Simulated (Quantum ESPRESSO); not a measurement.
**Band-structure run, with input and output: NiH$_{2}$O$_{2}$ (part 1 of 2)**

System: NiH$_{2}$O$_{2}$ (P-3m1, 5 atoms in the cell).
Method: Kohn-Sham DFT of a periodic cell, r2SCAN, SG15 PBE 1.2, spin-polarised (Quantum ESPRESSO 7.5).

The structure derives from an entry of the Crystallography Open Database.

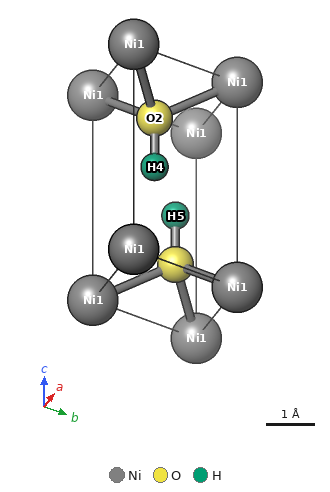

Fig. 1: The structure (ball-and-stick view of the cell of the calculation, seen at an oblique angle; atoms are numbered from 1 in the order of the input). An atom can appear more than once, as a periodic image. Near neighbours in the periodic cell (some may lie outside the picture): Ni has 6 O at 2.06 Å; O has 1 H at 1.10 Å and 3 Ni at 2.06 Å; H has 1 O at 1.10 Å.

**Input file**
```
&CONTROL
  calculation = 'scf'
  prefix = 'pwscf'
  outdir = './tmp'
  pseudo_dir = './pseudo'
  tprnfor = .true.
  disk_io = 'low'
/
&SYSTEM
  ibrav = 0
  celldm(1) = 8
  nat = 5
  ntyp = 3
  ecutwfc = 88
  nbnd = 27
  input_dft = 'r2scan'
  occupations = 'smearing'
  smearing = 'fd'
  degauss = 0.00367493
  nspin = 2
  starting_magnetization(1) = 0.0556
  starting_magnetization(2) = 0
  starting_magnetization(3) = 0
  nosym = .true.
/
&ELECTRONS
  conv_thr = 1d-08
  electron_maxstep = 120
  mixing_beta = 0.3
/
ATOMIC_SPECIES
Ni    58.6934 Ni_ONCV_PBE-1.2.upf
O     15.9990 O_ONCV_PBE-1.2.upf
H      1.0080 H_ONCV_PBE-1.2.upf
CELL_PARAMETERS alat
  0.7385994558100   0.0000000000000   0.0000000000000
 -0.3692997279050   0.6396458919639   0.0000000000000
  0.0000000000000   0.0000000000000   1.0880098162533
ATOMIC_POSITIONS crystal
Ni     0.0000000000    0.0000000000    0.0000000000
O      0.6666666667    0.3333333333    0.7847000000
O      0.3333333333    0.6666666667    0.2153000000
H      0.6666666667    0.3333333333    0.5463000000
H      0.3333333333    0.6666666667    0.4537000000
K_POINTS automatic
6 6 4 0 0 0
```

**File bands.in**
```
&CONTROL
  calculation = 'bands'
  prefix = 'pwscf'
  outdir = './tmp'
  pseudo_dir = './pseudo'
  disk_io = 'low'
  verbosity = 'high'
/
&SYSTEM
  ibrav = 0
  celldm(1) = 8
  nat = 5
  ntyp = 3
  ecutwfc = 88
  nbnd = 27
  input_dft = 'r2scan'
  occupations = 'smearing'
  smearing = 'fd'
  degauss = 0.00367493
  nspin = 2
  starting_magnetization(1) = 0.0556
  starting_magnetization(2) = 0
  starting_magnetization(3) = 0
  nosym = .true.
/
&ELECTRONS
  conv_thr = 1d-08
  electron_maxstep = 120
  mixing_beta = 0.3
  diago_full_acc = .true.
  startingwfc = 'random'
/
ATOMIC_SPECIES
Ni    58.6934 Ni_ONCV_PBE-1.2.upf
O     15.9990 O_ONCV_PBE-1.2.upf
H      1.0080 H_ONCV_PBE-1.2.upf
CELL_PARAMETERS alat
  0.7385994558100   0.0000000000000   0.0000000000000
 -0.3692997279050   0.6396458919639   0.0000000000000
  0.0000000000000   0.0000000000000   1.0880098162533
ATOMIC_POSITIONS crystal
Ni     0.0000000000    0.0000000000    0.0000000000
O      0.6666666667    0.3333333333    0.7847000000
O      0.3333333333    0.6666666667    0.2153000000
H      0.6666666667    0.3333333333    0.5463000000
H      0.3333333333    0.6666666667    0.4537000000
K_POINTS crystal
60
 0.0000000000  0.0000000000  0.0000000000 1
 0.0714285714  0.0000000000  0.0000000000 1
 0.1428571429  0.0000000000  0.0000000000 1
 0.2142857143  0.0000000000  0.0000000000 1
 0.2857142857  0.0000000000  0.0000000000 1
 0.3571428571  0.0000000000  0.0000000000 1
 0.4285714286  0.0000000000  0.0000000000 1
 0.5000000000  0.0000000000  0.0000000000 1
 0.4583333333  0.0833333333  0.0000000000 1
 0.4166666667  0.1666666667  0.0000000000 1
 0.3750000000  0.2500000000  0.0000000000 1
 0.3333333333  0.3333333333  0.0000000000 1
 0.2962962963  0.2962962963  0.0000000000 1
 0.2592592593  0.2592592593  0.0000000000 1
 0.2222222222  0.2222222222  0.0000000000 1
 0.1851851852  0.1851851852  0.0000000000 1
 0.1481481481  0.1481481481  0.0000000000 1
 0.1111111111  0.1111111111  0.0000000000 1
 0.0740740741  0.0740740741  0.0000000000 1
 0.0370370370  0.0370370370  0.0000000000 1
 0.0000000000  0.0000000000  0.0000000000 1
 0.0000000000  0.0000000000  0.1250000000 1
 0.0000000000  0.0000000000  0.2500000000 1
 0.0000000000  0.0000000000  0.3750000000 1
 0.0000000000  0.0000000000  0.5000000000 1
 0.0625000000  0.0000000000  0.5000000000 1
 0.1250000000  0.0000000000  0.5000000000 1
 0.1875000000  0.0000000000  0.5000000000 1
 0.2500000000  0.0000000000  0.5000000000 1
 0.3125000000  0.0000000000  0.5000000000 1
 0.3750000000  0.0000000000  0.5000000000 1
 0.4375000000  0.0000000000  0.5000000000 1
 0.5000000000  0.0000000000  0.5000000000 1
 0.4666666667  0.0666666667  0.5000000000 1
 0.4333333333  0.1333333333  0.5000000000 1
 0.4000000000  0.2000000000  0.5000000000 1
 0.3666666667  0.2666666667  0.5000000000 1
 0.3333333333  0.3333333333  0.5000000000 1
 0.3000000000  0.3000000000  0.5000000000 1
 0.2666666667  0.2666666667  0.5000000000 1
 0.2333333333  0.2333333333  0.5000000000 1
 0.2000000000  0.2000000000  0.5000000000 1
 0.1666666667  0.1666666667  0.5000000000 1
 0.1333333333  0.1333333333  0.5000000000 1
 0.1000000000  0.1000000000  0.5000000000 1
 0.0666666667  0.0666666667  0.5000000000 1
 0.0333333333  0.0333333333  0.5000000000 1
 0.0000000000  0.0000000000  0.5000000000 1
 0.5000000000  0.0000000000  0.5000000000 1
 0.5000000000  0.0000000000  0.4000000000 1
 0.5000000000  0.0000000000  0.3000000000 1
 0.5000000000  0.0000000000  0.2000000000 1
 0.5000000000  0.0000000000  0.1000000000 1
 0.5000000000  0.0000000000  0.0000000000 1
 0.3333333333  0.3333333333  0.0000000000 1
 0.3333333333  0.3333333333  0.1000000000 1
 0.3333333333  0.3333333333  0.2000000000 1
 0.3333333333  0.3333333333  0.3000000000 1
 0.3333333333  0.3333333333  0.4000000000 1
 0.3333333333  0.3333333333  0.5000000000 1
```

Run as:
```bash
OMP_NUM_THREADS=1 mpirun -n 2 pw.x -nk 2 -in pw.in > pw.out
OMP_NUM_THREADS=1 mpirun -n 2 pw.x -nk 2 -in bands.in > bands.out
```

**What the program printed**
```
This program is part of the open-source Quantum ESPRESSO suite
     for quantum simulation of materials; please cite
         "P. Giannozzi et al., J. Phys.:Condens. Matter 21 395502 (2009);
         "P. Giannozzi et al., J. Phys.:Condens. Matter 29 465901 (2017);
         "P. Giannozzi et al., J. Chem. Phys. 152 154105 (2020);
          URL
     in publications or presentations arising from this work. More details at

     IMPORTANT: XC functional enforced from input :
     Exchange-correlation= R2SCAN
                           (   0   0   0   0   0 497 498)
     Any further DFT definition will be discarded
     Please, verify this is what you really want

     K-points division:     npool     =       2
     Subspace diagonalization in iterative solution of the eigenvalue problem:
     a serial algorithm will be used

     G-vector sticks info
     --------------------
     sticks:   dense  smooth     PW     G-vecs:    dense   smooth      PW
     Sum         847     847    265                29349    29349    5129

     Using Slab Decomposition

     bravais-lattice index     =            0
     lattice parameter (alat)  =       8.0000  a.u.
     unit-cell volume          =     263.1791 (a.u.)^3
     number of atoms/cell      =            5
     number of atomic types    =            3
     number of electrons       =        32.00
     number of Kohn-Sham states=           27
     kinetic-energy cutoff     =      88.0000  Ry
     charge density cutoff     =     352.0000  Ry
     scf convergence threshold =      1.0E-08
     mixing beta               =       0.3000
     number of iterations used =            8  plain     mixing
     Exchange-correlation= R2SCAN
                           (   0   0   0   0   0 497 498)

     celldm(1)=   8.000000  celldm(2)=   0.000000  celldm(3)=   0.000000
     celldm(4)=   0.000000  celldm(5)=   0.000000  celldm(6)=   0.000000

     crystal axes: (cart. coord. in units of alat)
               a(1) = (   0.738599   0.000000   0.000000 )
               a(2) = (  -0.369300   0.639646   0.000000 )
               a(3) = (   0.000000   0.000000   1.088010 )

     reciprocal axes: (cart. coord. in units 2 pi/alat)
               b(1) = (  1.353914  0.781683 -0.000000 )
               b(2) = (  0.000000  1.563365  0.000000 )
               b(3) = (  0.000000 -0.000000  0.919109 )

     PseudoPot. # 1 for Ni read from file:
     Ni_ONCV_PBE-1.2.upf
     Pseudo is Norm-conserving, Zval = 18.0
     Generated using ONCVPSP code by D. R. Hamann
     Using radial grid of  602 points,  6 beta functions with:
                l(1) =   0
                l(2) =   0
                l(3) =   1
                l(4) =   1
                l(5) =   2
                l(6) =   2

     PseudoPot. # 2 for O  read from file:
     O_ONCV_PBE-1.2.upf
     Pseudo is Norm-conserving, Zval =  6.0
     Generated using ONCVPSP code by D. R. Hamann
     Using radial grid of  602 points,  4 beta functions with:
                l(1) =   0
                l(2) =   0
                l(3) =   1
                l(4) =   1

     PseudoPot. # 3 for H  read from file:
     H_ONCV_PBE-1.2.upf
     Pseudo is Norm-conserving, Zval =  1.0
     Generated using ONCVPSP code by D. R. Hamann
     Using radial grid of  602 points,  2 beta functions with:
                l(1) =   0
                l(2) =   0

     atomic species   valence    mass     pseudopotential
     Ni               18.00    58.69340     Ni( 1.00)
     O                 6.00    15.99900     O ( 1.00)
     H                 1.00     1.00800     H ( 1.00)

     Starting magnetic structure
     atomic species   magnetization
     Ni              0.056
     O               0.000
     H               0.000

     No symmetry found

   Cartesian axes

     site n.     atom                  positions (alat units)
         1        Ni     tau(   1) = (   0.0000000   0.0000000   0.0000000  )
         2        O      tau(   2) = (   0.3692997   0.2132153   0.8537613  )
         3        O      tau(   3) = (  -0.0000000   0.4264306   0.2342485  )
         4        H      tau(   4) = (   0.3692997   0.2132153   0.5943798  )
         5        H      tau(   5) = (  -0.0000000   0.4264306   0.4936301  )

     number of k points=    76  Fermi-Dirac smearing, width (Ry)=  0.0037
                       cart. coord. in units 2pi/alat
        k(    1) = (   0.0000000   0.0000000   0.0000000), wk =   0.0069444
        k(    2) = (   0.0000000   0.0000000   0.2297773), wk =   0.0138889
        k(    3) = (   0.0000000   0.0000000  -0.4595547), wk =   0.0069444
        k(    4) = (   0.0000000   0.2605608   0.0000000), wk =   0.0138889
        k(    5) = (   0.0000000   0.2605608   0.2297773), wk =   0.0138889
        k(    6) = (   0.0000000   0.2605608  -0.4595547), wk =   0.0138889
        k(    7) = (   0.0000000   0.2605608  -0.2297773), wk =   0.0138889
        k(    8) = (   0.0000000   0.5211217   0.0000000), wk =   0.0138889
        k(    9) = (   0.0000000   0.5211217   0.2297773), wk =   0.0138889
        k(   10) = (   0.0000000   0.5211217  -0.4595547), wk =   0.0138889
        k(   11) = (   0.0000000   0.5211217  -0.2297773), wk =   0.0138889
        k(   12) = (   0.0000000  -0.7816825   0.0000000), wk =   0.0069444
        k(   13) = (   0.0000000  -0.7816825   0.2297773), wk =   0.0138889
        k(   14) = (   0.0000000  -0.7816825  -0.4595547), wk =   0.0069444
        k(   15) = (   0.2256523   0.1302804   0.0000000), wk =   0.0138889
        k(   16) = (   0.2256523   0.1302804   0.2297773), wk =   0.0138889
        k(   17) = (   0.2256523   0.1302804  -0.4595547), wk =   0.0138889
        k(   18) = (   0.2256523   0.1302804  -0.2297773), wk =   0.0138889
        k(   19) = (   0.2256523   0.3908413   0.0000000), wk =   0.0138889
        k(   20) = (   0.2256523   0.3908413   0.2297773), wk =   0.0138889
        k(   21) = (   0.2256523   0.3908413  -0.4595547), wk =   0.0138889
        k(   22) = (   0.2256523   0.3908413  -0.2297773), wk =   0.0138889
        k(   23) = (   0.2256523   0.6514021   0.0000000), wk =   0.0138889
        k(   24) = (   0.2256523   0.6514021   0.2297773), wk =   0.0138889
        k(   25) = (   0.2256523   0.6514021  -0.4595547), wk =   0.0138889
        k(   26) = (   0.2256523   0.6514021  -0.2297773), wk =   0.0138889
        k(   27) = (   0.2256523  -0.6514021   0.0000000), wk =   0.0138889
        k(   28) = (   0.2256523  -0.6514021   0.2297773), wk =   0.0138889
        k(   29) = (   0.2256523  -0.6514021  -0.4595547), wk =   0.0138889
        k(   30) = (   0.2256523  -0.6514021  -0.2297773), wk =   0.0138889
        k(   31) = (   0.2256523  -0.3908413   0.0000000), wk =   0.0138889
        k(   32) = (   0.2256523  -0.3908413   0.2297773), wk =   0.0138889
        k(   33) = (   0.2256523  -0.3908413  -0.4595547), wk =   0.0138889
        k(   34) = (   0.2256523  -0.3908413  -0.2297773), wk =   0.0138889
        k(   35) = (   0.2256523  -0.1302804   0.0000000), wk =   0.0138889
        k(   36) = (   0.2256523  -0.1302804   0.2297773), wk =   0.0138889
        k(   37) = (   0.2256523  -0.1302804  -0.4595547), wk =   0.0138889
        k(   38) = (   0.2256523  -0.1302804  -0.2297773), wk =   0.0138889
        k(   39) = (   0.4513046   0.2605608   0.0000000), wk =   0.0138889
        k(   40) = (   0.4513046   0.2605608   0.2297773), wk =   0.0138889
        k(   41) = (   0.4513046   0.2605608  -0.4595547), wk =   0.0138889
        k(   42) = (   0.4513046   0.2605608  -0.2297773), wk =   0.0138889
        k(   43) = (   0.4513046   0.5211217   0.0000000), wk =   0.0138889
        k(   44) = (   0.4513046   0.5211217   0.2297773), wk =   0.0138889
        k(   45) = (   0.4513046   0.5211217  -0.4595547), wk =   0.0138889
        k(   46) = (   0.4513046   0.5211217  -0.2297773), wk =   0.0138889
        k(   47) = (   0.4513046   0.7816825   0.0000000), wk =   0.0138889
        k(   48) = (   0.4513046   0.7816825   0.2297773), wk =   0.0138889
        k(   49) = (   0.4513046   0.7816825  -0.4595547), wk =   0.0138889
        k(   50) = (   0.4513046   0.7816825  -0.2297773), wk =   0.0138889
        k(   51) = (   0.4513046  -0.5211217   0.0000000), wk =   0.0138889
        k(   52) = (   0.4513046  -0.5211217   0.2297773), wk =   0.0138889
        k(   53) = (   0.4513046  -0.5211217  -0.4595547), wk =   0.0138889
```

Timing: the r2SCAN band structure behind this (5 atoms in its input) took 11 min (wall time) on 2 MPI ranks of Arm Neoverse V1. The host was shared, so the time is rough.
